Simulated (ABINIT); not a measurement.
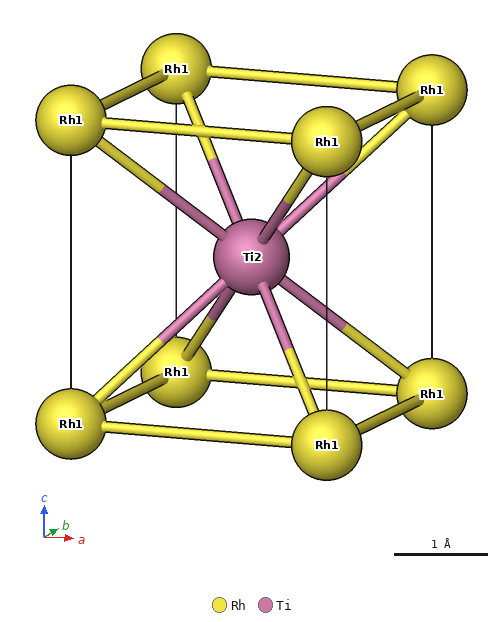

Figure 1. The input geometry (ball-and-stick view of the cell of the calculation, seen slightly off an axis; atoms are numbered from 1 in the order of the input). An atom can appear more than once, as a periodic image.

Geometry relaxation of TiRh

TiRh (2 atoms in the cell), computed with Kohn-Sham DFT of a periodic cell, PBE with D3, JTH PAW PBE v2.0, no spin polarisation (ABINIT 10.8.3).

The structure derives from an entry of the Crystallography Open Database. The input holds or restrains some coordinates.

## The input
```python
import json, os
import numpy as np
from ase.constraints import FixSymmetry
from ase.optimize import LBFGS
from ase.filters import FrechetCellFilter
from ase.units import GPa
from ase.calculators.mixing import SumCalculator
from dftd3.ase import DFTD3
from ase.calculators.abinit import Abinit, AbinitProfile
from ase import Atoms

atoms = Atoms(['Rh', 'Ti'],
              cell=[[2.988, 0.0, 0.0], [0.0, 2.988, 0.0], [0.0, 0.0, 3.35]],
              scaled_positions=[[0.0, 0.0, 0.0], [0.5, 0.5, 0.5]],
              pbc=True)

profile = AbinitProfile(command='abinit', pp_paths=[os.path.abspath('pseudos')])
params = dict(
    pps='pawxml', xc='PBE',
    chksymtnons=0,
    tolsym=1e-05,
    ecut=435.3822,
    pawecutdg=870.7644,
    pawxcdev=0,
    kptopt=1,
    ngkpt=[9, 9, 8],
    nshiftk=1,
    shiftk=[0.0, 0.0, 0.0],
    ixc=11,
    nband=19,
    occopt=3,
    tsmear=0.05,
    nstep=100,
    tolvrs=1e-09,
    prtwf=0,
    prtden=0,
    ecutsm=0.5,
)

atoms.calc = SumCalculator([Abinit(profile=profile, directory='run', **params), DFTD3(method='pbe', damping='d3zero')])
atoms.set_constraint(FixSymmetry(atoms, symprec=1e-4))
opt = LBFGS(FrechetCellFilter(atoms), trajectory='opt.traj')
converged = opt.run(fmax=0.02, steps=30)
print('converged', converged)
print('cell (A)', np.round(atoms.cell[:], 5).tolist())
energy = atoms.get_potential_energy()
forces = atoms.get_forces()
stress = atoms.get_stress()
print(f'energy {energy:.6f} eV')
print('forces (eV/A)')
print(np.round(forces, 5))
print('stress (GPa, Voigt, tension positive)', np.round(stress / GPa, 4))
json.dump(dict(energy=energy, forces=forces.tolist(), stress=stress.tolist(), cell=atoms.cell.tolist(), frac=atoms.get_scaled_positions(wrap=False).tolist()), open('results.json', 'w'))
```

## File abinit.in
```
chksymtnons 0
ecut 435.3822 eV
ecutsm 0.5
ixc 11
kptopt 1
natom 2
nband 19
ngkpt
9 9 8
nshiftk 1
nsppol 1
nstep 100
occopt 3
pawecutdg 870.7644 eV
pawxcdev 0
prtden 0
prtwf 0
shiftk
0.0 0.0 0.0
tolsym 1e-05
tolvrs 1e-09
tsmear 0.05 eV
#Definition of the unit cell
acell
1.00000000000000 1.00000000000000 1.00000000000000 Angstrom
rprim
2.91031083937150 0.00000000000000 -0.00000000000000
0.00000000000000 2.91031083937150 0.00000000000000
0.00000000000000 0.00000000000000 3.40850893498949
chkprim 0 # Allow non-primitive cells
#Definition of the atom types
ntypat 2
znucl 22 45
#Enumerate different atomic species
typat
 2 1
pseudos "./pseudos/Ti.GGA_PBE-JTH.xml,
./pseudos/Rh.GGA_PBE-JTH.xml"
#Definition of the atoms
xcart
0.00000000000000 0.00000000000000 0.00000000000000
2.74984521373336 2.74984521373336 3.22057419229913
chkexit 1 # abinit.exit file in the running directory terminates after the current SCF
```

Hardware: 1 thread of Arm Neoverse V1, 24 GiB of memory available, shared host.

Command:
```bash
python run.py
```

## Output
```
Step          Energy          fmax
LBFGS:    0    -4630.487225        0.738389
LBFGS:    1    -4630.501653        0.513382
LBFGS:    2    -4630.513448        0.268793
LBFGS:    3    -4630.514806        0.248250
LBFGS:    4    -4630.521076        0.025607
LBFGS:    5    -4630.520927        0.000969
converged True
cell (A) [[2.91031, 0.0, -0.0], [0.0, 2.91031, 0.0], [0.0, 0.0, 3.40851]]
energy -4630.520927 eV
forces (eV/A)
[[0. 0. 0.]
 [0. 0. 0.]]
stress (GPa, Voigt, tension positive) [ 0.0059  0.0059 -0.0108  0.      0.     -0.    ]
```

## Trajectory as extended XYZ (Å, eV, eV/Å), 6 frames, from step=0 to step=5
```
2
Lattice="2.9880 0.0000 0.0000 0.0000 2.9880 0.0000 0.0000 0.0000 3.3500" Properties=species:S:1:pos:R:3:forces:R:3 step=0 energy=-4630.48722
Rh    0.0000    0.0000    0.0000    0.0000   0.0000   0.0000
Ti    1.4940    1.4940    1.6750    0.0000   0.0000   0.0000
2
Lattice="2.9723 0.0000 0.0000 0.0000 2.9723 0.0000 0.0000 0.0000 3.3414" Properties=species:S:1:pos:R:3:forces:R:3 step=1 energy=-4630.50165
Rh    0.0000    0.0000    0.0000    0.0000   0.0000   0.0000
Ti    1.4861    1.4861    1.6707    0.0000   0.0000   0.0000
2
Lattice="2.9388 0.0000 0.0000 0.0000 2.9388 0.0000 0.0000 0.0000 3.3305" Properties=species:S:1:pos:R:3:forces:R:3 step=2 energy=-4630.51345
Rh    0.0000    0.0000    0.0000    0.0000   0.0000   0.0000
Ti    1.4694    1.4694    1.6653    0.0000   0.0000   0.0000
2
Lattice="2.9369 0.0000 0.0000 0.0000 2.9369 0.0000 0.0000 0.0000 3.3363" Properties=species:S:1:pos:R:3:forces:R:3 step=3 energy=-4630.51481
Rh    0.0000    0.0000    0.0000    0.0000   0.0000   0.0000
Ti    1.4685    1.4685    1.6681    0.0000   0.0000   0.0000
2
Lattice="2.9083 0.0000 0.0000 0.0000 2.9083 0.0000 0.0000 0.0000 3.4150" Properties=species:S:1:pos:R:3:forces:R:3 step=4 energy=-4630.52108
Rh    0.0000    0.0000    0.0000    0.0000   0.0000   0.0000
Ti    1.4541    1.4541    1.7075    0.0000   0.0000   0.0000
2
Lattice="2.9103 0.0000 0.0000 0.0000 2.9103 0.0000 0.0000 0.0000 3.4085" Properties=species:S:1:pos:R:3:forces:R:3 step=5 energy=-4630.52093
Rh    0.0000    0.0000    0.0000    0.0000   0.0000   0.0000
Ti    1.4552    1.4552    1.7043    0.0000   0.0000   0.0000
```

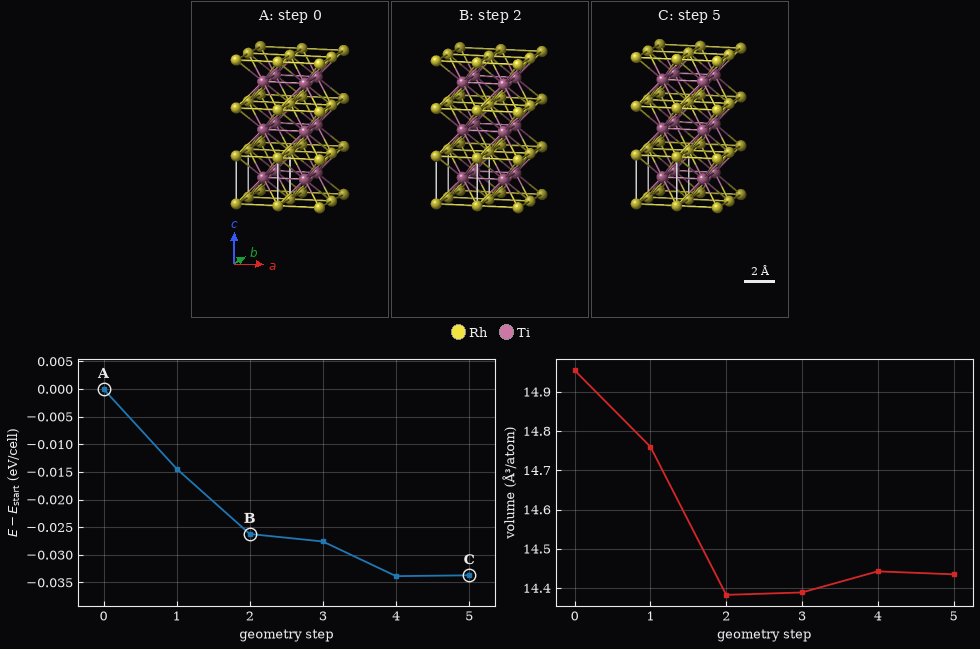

Figure 2. Frames of the restrained relaxation (ball-and-stick view of the cell of the calculation, repeated 2 × 2 × 3, seen slightly off an axis) above the curves, on which the letters mark them (steps are counted from 0).

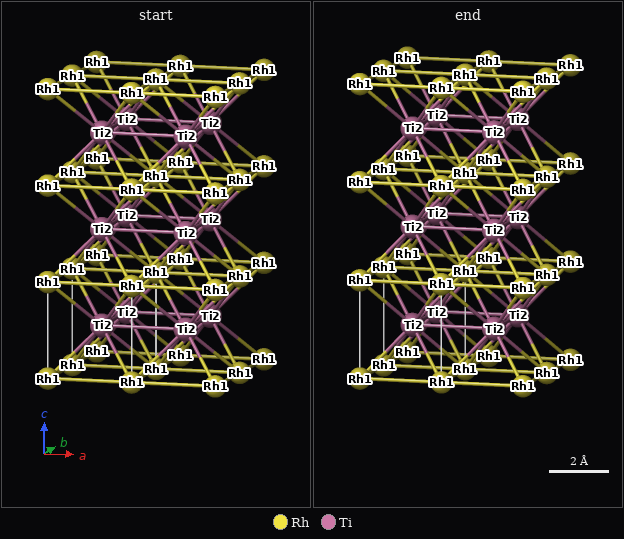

Figure 3. Before (left) and after (right) the restrained relaxation, at one scale (ball-and-stick view of the cell of the calculation, repeated 2 × 2 × 3, seen slightly off an axis). After 5 geometry steps the energy has fallen by 33.7 meV per cell of the calculation. All forces vanish by symmetry, so only the cell relaxes. The atoms keep their places relative to the cell (all moves are under 0.005 Å). The drawn cell changes as follows: a = b 2.988 → 2.910 Å (−2.6 %), c 3.350 → 3.409 Å (+1.7 %); the volume changes by −3.5 %. Among the contacts that change: Rh1–Rh1 2.988 → 2.910 Å, Ti2–Ti2 2.988 → 2.910 Å, Rh1–Ti2 2.696 → 2.672 Å. The space group stays P4/mmm (No. 123). (Atoms are counted from 1 in the order of the input.)

## Summary

```tsv
quantity	value
outcome	converged under the restraints of the input
space group (tolerance 0.01 Å)	P4/mmm (123)
electrons treated	29
free energy	−4630.5210 eV
dispersion energy	−1.2308 eV
gap on the k-point mesh	none (metallic)
pressure	0.00 GPa
final volume	28.87 Å³
largest force (length of the vector) at the end, held atoms and coordinates included	under 0.001 eV/Å
final cell	a = 2.910 Å, b = 2.910 Å, c = 3.409 Å, α = 90.00°, β = 90.00°, γ = 90.00°
wall time	5.3 min
peak memory	0.11 GiB
```
